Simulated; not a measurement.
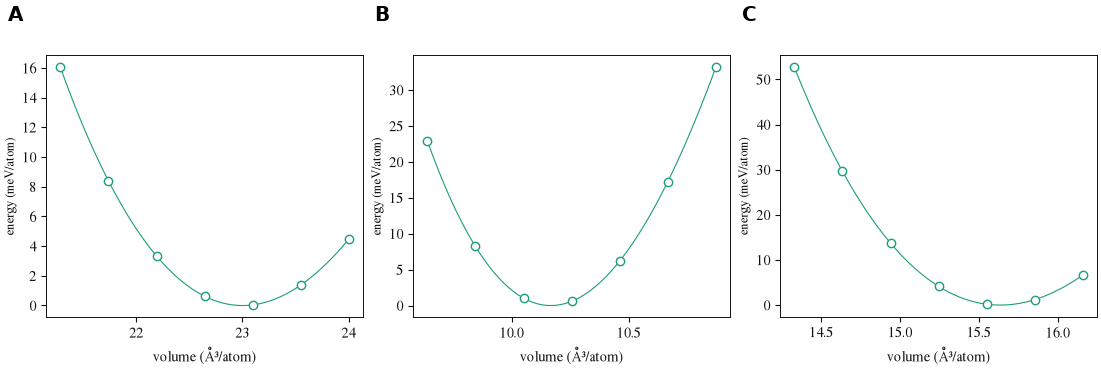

Each panel shows the energy against volume for one of these solids: LiWN₂, R3m (No. 160); Mg, I4/mmm (No. 139); MgPd₃, Pm-3m (No. 221).

How it was computed, with an electronic-structure code: plane-wave DFT, no spin polarisation; energies at scaled volumes of the given cell, shape and fractions fixed, counted from the fit's minimum, third-order Birch-Murnaghan fit. Level: PBE.

> Which panel belongs to which solid?

A is Mg (energy from 0.04 meV/atom to 16.03 meV/atom, V0 23 Å³/atom, B0 35.3 GPa); B is LiWN₂ (energy from 0.58 meV/atom to 33.16 meV/atom, V0 10.17 Å³/atom, B0 245 GPa); C is MgPd₃ (energy from 0.19 meV/atom to 52.66 meV/atom, V0 15.63 Å³/atom, B0 130 GPa).

For LiWN₂, limits of the calculation: the atomic fractions, and in a volume scan the shape, are frozen while scaling, which makes layered, chain and framework solids too stiff.

For Mg, limits of the calculation: the atomic fractions, and in a volume scan the shape, are frozen while scaling, which makes layered, chain and framework solids too stiff.

Timing: 3 timed runs behind this (PBE equation of state) needed 10 to 29 s of wall time each, on 1 to 2 threads of various Arm Neoverse and Intel Xeon processors. The hosts were shared with other jobs. The program was a development build.
